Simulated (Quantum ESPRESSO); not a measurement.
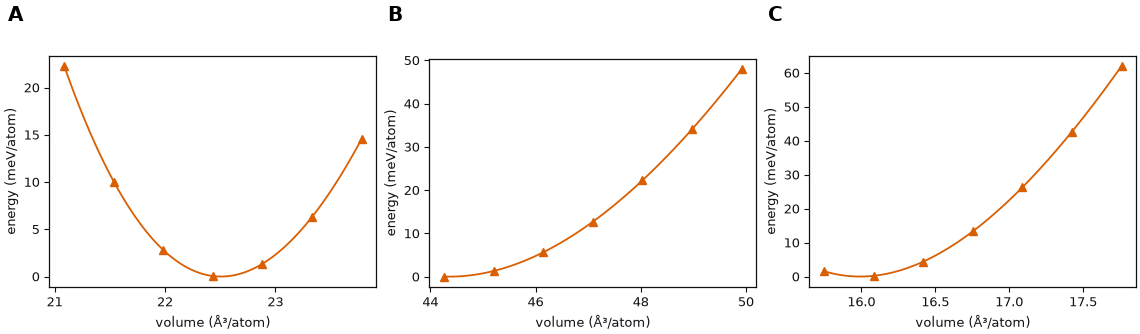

Each panel shows the energy against volume for one of these solids: AlAu, Pm-3m (No. 221); As, Cmce (No. 64); SnTe, F-43m (No. 216).

Calculation (Quantum ESPRESSO 7.5): plane-wave DFT, no spin polarisation; energies at scaled volumes of the given cell, shape and fractions fixed, counted from the fit's minimum, third-order Birch-Murnaghan fit. Level: PBEsol.

### Which panel belongs to which solid?

A is As (energy from 0.05 meV/atom to 22.27 meV/atom, V0 22.51 Å³/atom, B0 71.2 GPa); B is SnTe (energy from 0.01 meV/atom to 47.95 meV/atom, V0 44.35 Å³/atom, B0 26.4 GPa); C is AlAu (energy from 0.25 meV/atom to 61.99 meV/atom, V0 15.99 Å³/atom, B0 132 GPa).

For AlAu, limits of the calculation: spin-orbit coupling left out, heavy elements.

For As, limits of the calculation: the atomic fractions, and in a volume scan the shape, are frozen while scaling, which makes layered, chain and framework solids too stiff.

For SnTe, limits of the calculation: the fit and the printed pressures may not fully agree, or the minimum may lie near the end of the range.

Timing: 3 timed runs behind this (PBEsol equation of state; inputs of 2 to 4 atoms) took 33 s to 5.6 min of wall time each, on 2 MPI ranks of AMD EPYC 9R45 (Zen 5) or Arm Neoverse V2. Launch command: `OMP_NUM_THREADS=1 mpirun -n 2 pw.x -nk 2 -in pw.in > pw.out`. The hosts were shared with other jobs.
